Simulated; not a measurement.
```yaml
crystal:
  lattice:
    - [5.58503, 0.00000, 0.00000]
    - [0.00000, 5.58503, 0.00000]
    - [0.00000, 0.00000, 11.17561]
  atoms:
    - { symbol: Si, position: [0.85937, 0.25000, 0.12500] }
    - { symbol: Si, position: [0.35937, 0.75000, 0.62500] }
    - { symbol: Si, position: [0.75000, 0.35937, 0.37500] }
    - { symbol: Si, position: [0.25000, 0.85937, 0.87500] }
    - { symbol: Si, position: [0.25000, 0.64063, 0.37500] }
    - { symbol: Si, position: [0.75000, 0.14063, 0.87500] }
    - { symbol: Si, position: [0.14063, 0.75000, 0.12500] }
    - { symbol: Si, position: [0.64063, 0.25000, 0.62500] }
    - { symbol: O, position: [0.28438, 0.71562, 0.00000] }
    - { symbol: O, position: [0.78438, 0.21562, 0.50000] }
    - { symbol: O, position: [0.71562, 0.28438, 0.00000] }
    - { symbol: O, position: [0.21562, 0.78438, 0.50000] }
    - { symbol: O, position: [0.00000, 0.50000, 0.36490] }
    - { symbol: O, position: [0.50000, 0.00000, 0.86490] }
    - { symbol: O, position: [0.00000, 0.00000, 0.88510] }
    - { symbol: O, position: [0.50000, 0.50000, 0.38510] }
    - { symbol: O, position: [0.00000, 0.00000, 0.11490] }
    - { symbol: O, position: [0.50000, 0.50000, 0.61490] }
    - { symbol: O, position: [0.28438, 0.78438, 0.25000] }
    - { symbol: O, position: [0.78438, 0.28438, 0.75000] }
    - { symbol: O, position: [0.71562, 0.21562, 0.25000] }
    - { symbol: O, position: [0.21562, 0.71562, 0.75000] }
    - { symbol: O, position: [0.00000, 0.50000, 0.13510] }
    - { symbol: O, position: [0.50000, 0.00000, 0.63510] }
```

Space group I4₁22; a cell that goes back to a database of computed crystals (as listed there, or changed since), not necessarily the ambient phase.

Method: DFT LDA, scalar-relativistic, plane waves, PAW.

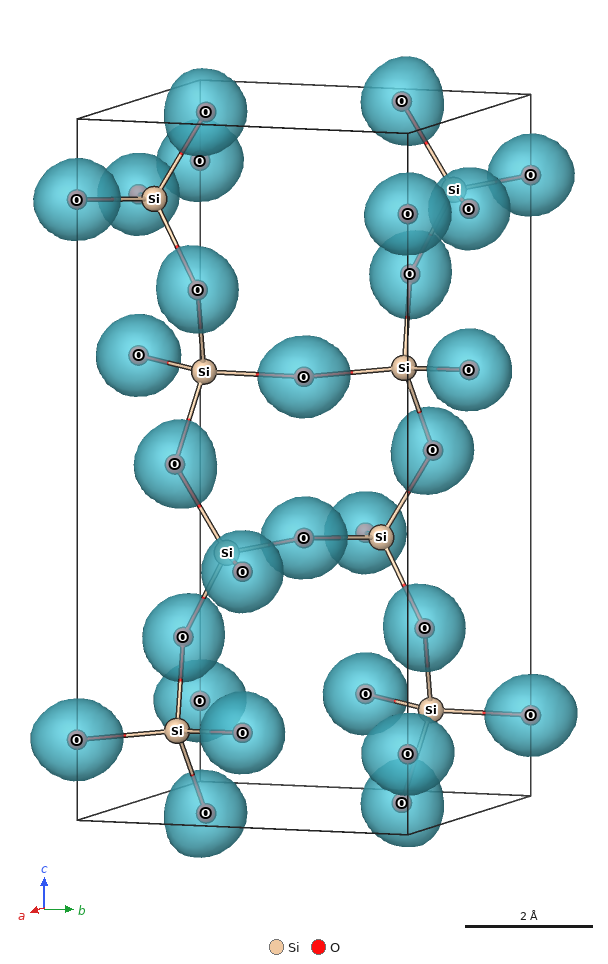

SiO₂. Isosurface of the valence electron density at 1.5 e/Å³ (cyan), seen slightly off an axis. Sticks mark near contacts.

The density is the valence pseudo-density of a PAW calculation; it isn't the true density close to the nuclei.

Question: What does this surface tell about the bonding?

Answer: At this value the density breaks into separate islands; it holds about 50 % of the electrons treated as valence. It bridges none of the near contacts. It is pinched off along the sampled Si–O (1.61 Å) contacts. On the grid the lowest density along these lines, outside the cores, is 1.1 e/Å³ (Si–O, 1.61 Å).

Question: Does the calculation give a band gap?

Answer: It is gapped, with a Kohn–Sham gap of 4.8 eV on the k-point mesh (the band edges may lie off the mesh, which would make the gap smaller).

Run time: the LDA single point behind this (12 atoms in its input) took 14 s on 2 threads of Arm Neoverse V1, with a peak memory of 0.48 GiB. Launch command: `dft run input.yaml --threads 2 --pin off --max-ram 5120MiB --backend cpu --events-out ev --progress --plain --runs-dir out`. The host was shared, and the program was a development build.
